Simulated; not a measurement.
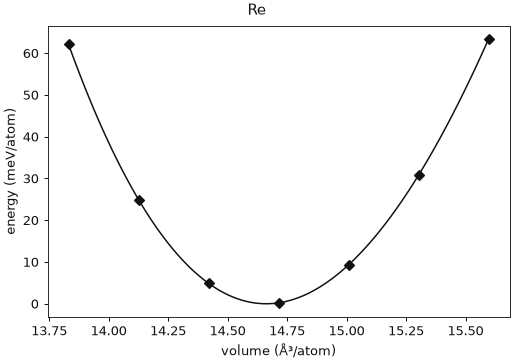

The picture above shows the energy against volume for Re, space group P6_3/mmc (No. 194).

Structure:
```
CELL_PARAMETERS angstrom
2.76080 0.00000 0.00000
-1.38040 2.39092 0.00000
0.00000 0.00000 4.45820
ATOMIC_POSITIONS crystal
Re 0.66667 0.33333 0.75000
Re 0.33333 0.66667 0.25000
```

Computed with an electronic-structure code: plane-wave DFT, no spin polarisation; energies at scaled volumes of the given cell, shape and fractions fixed, counted from the fit's minimum, third-order Birch-Murnaghan fit. Level: PBE with D3(BJ).

k mesh 11×11×6; occupations Fermi–Dirac; smearing width 0.05 eV; potentials built-in PAW; wave cutoff 420 eV; density cutoff 1680 eV.

This calculation gives: equilibrium volume 14.66 Å³/atom and bulk modulus 381 GPa.

Now the level changes from PBE with D3(BJ) to BLYP with D3(BJ). How do these quantities change?

The equilibrium volume rises from 14.66 to 14.77 Å³/atom (+0.8 %) and the bulk modulus falls from 381 to 366 GPa (−3.9 %).

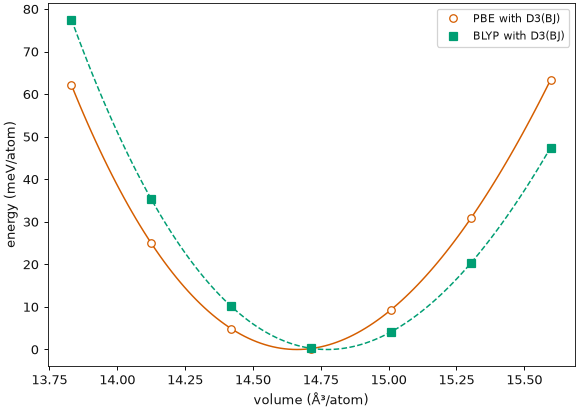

The two results together.

For PBE with D3(BJ), limits of the calculation: the atomic fractions, and in a volume scan the shape, are frozen while scaling, which makes layered, chain and framework solids too stiff.

For BLYP with D3(BJ), limits of the calculation: the functional was run on potentials made for another functional; the atomic fractions, and in a volume scan the shape, are frozen while scaling, which makes layered, chain and framework solids too stiff.

V0 and the bulk modulus come from third-order Birch–Murnaghan fits.

Wall time of the runs with 2 atoms in the input: PBE+D3(BJ) single point (7 runs), 0.89 to 1.2 s each; BLYP+D3(BJ) single point (7 runs), 1 to 1.5 s each; PBE+D3(BJ) equation of state, 7 s; BLYP+D3(BJ) equation of state, 8.5 s. They ran on 2 threads of Arm Neoverse V1. This isn't a like-for-like benchmark. The hosts were shared, and the program was a development build.
